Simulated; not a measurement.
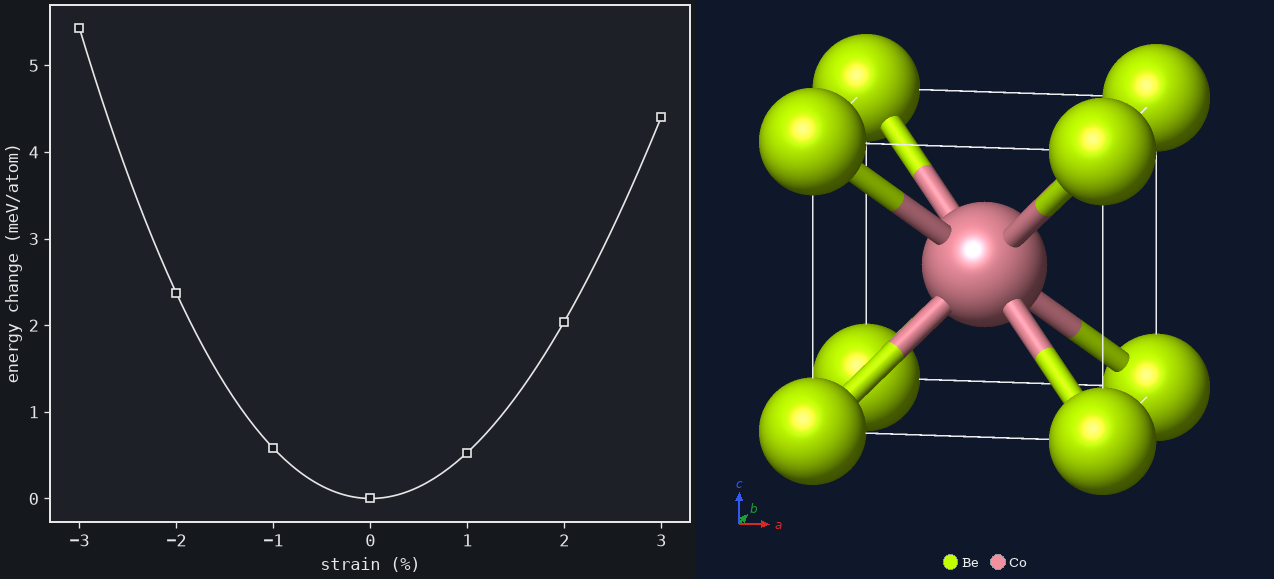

The picture above shows the energy change against strain for BeCo, space group Pm-3m (No. 221). The cell is drawn beside the plot.

The given structure:
```
CELL_PARAMETERS angstrom
2.57286 0.00000 0.00000
0.00000 2.57286 0.00000
0.00000 0.00000 2.57286
ATOMIC_POSITIONS crystal
Be 0.00000 0.00000 0.00000
Co 0.50000 0.50000 0.50000
```

Computed with an electronic-structure code: energy, stress and cell of a relaxed crystal along a series of strains, atoms and what the cell freedom names relaxed within the symmetry; stress is positive in compression; plane waves with PAW datasets, Γ-centred k mesh; energies extrapolated to zero smearing. Level: r2SCAN, collinear spin. The state reached is ferromagnetic.

- wave cutoff: 500 eV
- k mesh: 20×20×20
- occupations: Gaussian
- smearing width: 0.1 eV
- strain kind: uniaxial along a
- cell freedom: lengths b and c free, angles held

From this curve and the settings, what does the calculation give for the volume change, c/a and stress xx at the same points?

The volume change rises from −0.85 % at strain −3 % to 1.10 % at 3 %. The c/a falls from 1.0423 at strain −3 % to 0.9619 at 3 %. The stress xx falls from 6.93 GPa at strain −3 % to −5.14 GPa at 3 %, and changes sign near 0 %.

```tsv
strain (%)	volume change (%)	c/a	stress xx (GPa)
-3	-0.85	1.0423	6.93
-2	-0.59	1.0277	4.47
-1	-0.30	1.0137	2.18
0	0.00	1.0000	0.07
1	0.37	0.9870	-1.94
2	0.73	0.9743	-3.67
3	1.10	0.9619	-5.14
```

Note: state may not be the lowest.

Wall-clock times with 2 atoms in the input: r2SCAN single point, 46 s; r2SCAN cell relaxation (6 runs), 5.4 to 7.9 min each. They ran on one thread of Arm Neoverse V1. Launch command: `dft run input.yaml --threads 1 --pin off --max-ram 2560MiB --backend cpu --events-out ev --progress --plain --runs-dir out`. The times give a sense of scale, and aren't a controlled comparison. The hosts were shared, and the program was a development build.
